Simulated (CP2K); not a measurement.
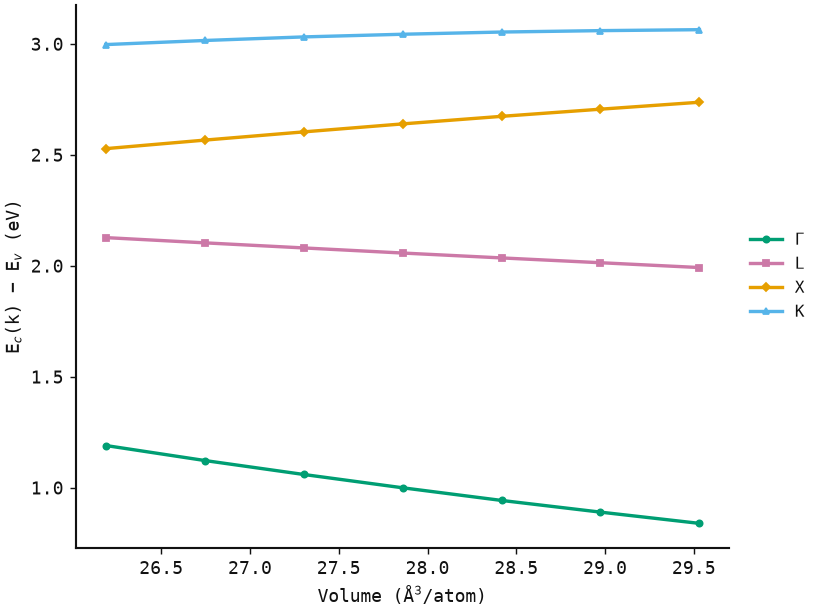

Lowest conduction level at each named k point, counted from the valence-band top at Γ.

System: zincblende CuI, space group F-43m (No. 216), 2 atoms in the primitive cell. The cell is scaled uniformly. CP2K 2026.2; LDA, GTH_POTENTIALS I GTH-PADE-q7, Cu GTH-PADE-q11; TZVP-MOLOPT-PBE-GTH basis, no spin polarisation, no spin-orbit coupling, 8×8×8 k mesh, Fermi-Dirac smearing of 0.026 eV.

### How does each level move from 26.19 Å³/atom to 29.53 Å³/atom?

Γ falls by 0.35 eV, L falls by 0.14 eV, X rises by 0.21 eV and K rises by 0.06 eV.

### What are the deformation potentials dE/d ln V?

Straight lines against ln V have slopes of −2.9 eV at Γ, −1.1 eV at L, +1.7 eV at X and +0.6 eV at K.

### Which of these conduction levels is lowest, and does that change?

The lowest is the one at Γ, over the whole range, so among these points the gap stays direct.

The values:
```
       volume  Γ (eV)  L (eV)  X (eV)  K (eV)
26.19 Å³/atom    1.19    2.13    2.53    3.00
26.75 Å³/atom    1.12    2.10    2.57    3.02
27.30 Å³/atom    1.06    2.08    2.60    3.03
27.86 Å³/atom    1.00    2.06    2.64    3.04
28.42 Å³/atom    0.94    2.04    2.67    3.05
28.97 Å³/atom    0.89    2.01    2.71    3.06
29.53 Å³/atom    0.84    1.99    2.74    3.06
```

The basis of atomic orbitals isn't converged, which shifts gaps and empty levels. Spin-orbit coupling is left out, which matters for I. LDA, GGA and most meta-GGA functionals understate gaps.

Wall times with 2 atoms in the input: LDA single point (6 runs), 21 to 23 s each on 2 threads of Arm Neoverse V1; LDA band structure, 29 s on 2 threads of Intel Xeon 6975P-C (Granite Rapids). Launch command of the longest: `OMP_NUM_THREADS=2 cp2k.psmp -i cui_bands.inp -o cui_bands.out`. The times give a sense of scale, and aren't a controlled comparison. The hosts were shared with other jobs.
